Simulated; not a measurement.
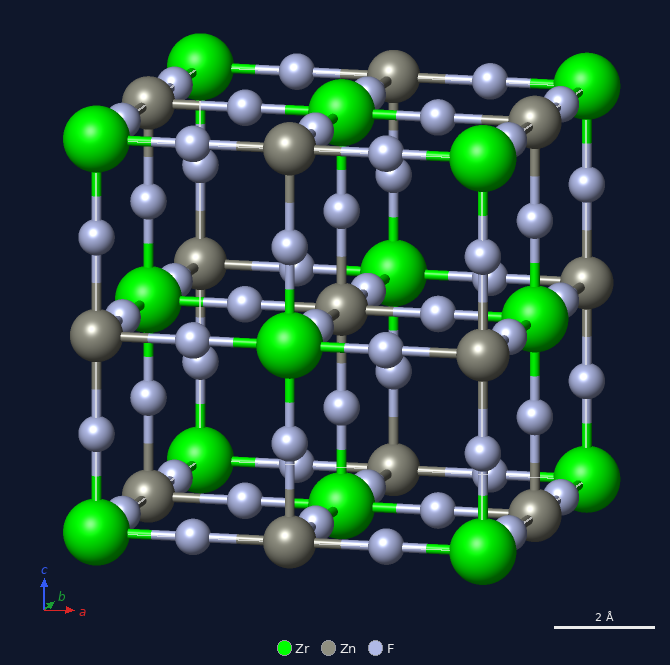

Drawn in the ball-and-stick manner and seen slightly off an axis. The edges of the conventional unit cell are marked.

Cell constants: a = 8.06 Å, b = 8.06 Å, c = 8.06 Å, α = 90.00°, β = 90.00°, γ = 90.00°.

The bonds drawn are F–Zn up to 2.33 Å, F–Zr up to 2.54 Å (cut-off distances).

The composition is ZrZnF$_{6}$.

Which of the Bravais lattices applies?

Answer. Face-centred cubic.

What is Zn bonded to?

Answer. Six F in an octahedral arrangement at about 2.0 Å.

What lies around F?

Answer. Each F has one Zr and one Zn in a linear arrangement (about 2.0 Å to Zr, 2.0 Å to Zn).

Describe the connectivity.

Answer. The bonds build a three-dimensional framework.

The model was built from a structure listed in the Materials Project. Earlier steps of the study may have refined or changed the cell and positions. It went into a calculation with the program.

Time and hardware: a run of the PBE single point behind this (8 atoms in its input) needed 0.83 s on 4 threads of Arm Neoverse V1, with a peak memory of 0.46 GiB. The host was shared with other jobs. The program was a development build.
